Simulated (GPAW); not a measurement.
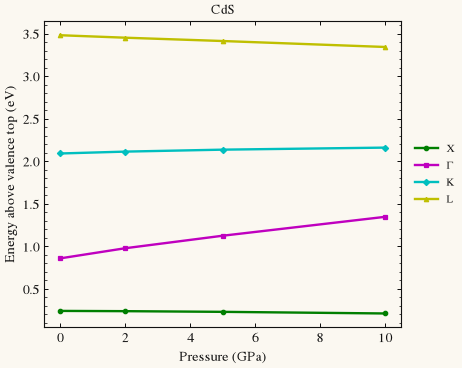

Lowest conduction level at each named k point, counted from the valence-band top at L.

System: rocksalt CdS, space group Fm-3m, 2 atoms in the primitive cell. Cell and atoms are relaxed at each pressure; at 0 GPa, cubic a = 5.488 Å. Computed with GPAW 26.7.0: PBE, GPAW PAW data sets (gpaw-data 1.2.1), no spin polarisation, no spin-orbit coupling, 8×8×8 k mesh, 600 eV cutoff.

Question: How does each level move from 0 GPa to 10 GPa?

Answer: X falls by 0.03 eV, Γ rises by 0.49 eV, K rises by 0.07 eV and L falls by 0.14 eV.

Question: What are the pressure coefficients?

Answer: Straight lines through the points have slopes of −3 at X, +48 at Γ, +7 at K and −14 at L (meV per GPa).

Question: Which of these conduction levels is lowest, and does that change?

Answer: The lowest is the one at X, over the whole range, so among these points the gap stays indirect.

The values:
```
pressure  X (eV)  Γ (eV)  K (eV)  L (eV)  volume (Å³/atom)
   0 GPa    0.24    0.86    2.09    3.48             20.66
   2 GPa    0.24    0.98    2.11    3.45             20.11
   5 GPa    0.23    1.12    2.14    3.41             19.47
  10 GPa    0.21    1.35    2.16    3.34             18.59
```

Later steps reuse the first step's grids. LDA, GGA and most meta-GGA functionals understate gaps. The usual form of CdS is wurtzite or zincblende.

Run times: 4 timed runs behind this (PBE cell relaxation; inputs of 2 atoms) needed 44 to 65 s of wall time each, on one thread of Arm Neoverse V1. The hosts were shared with other jobs, which can slow a run.
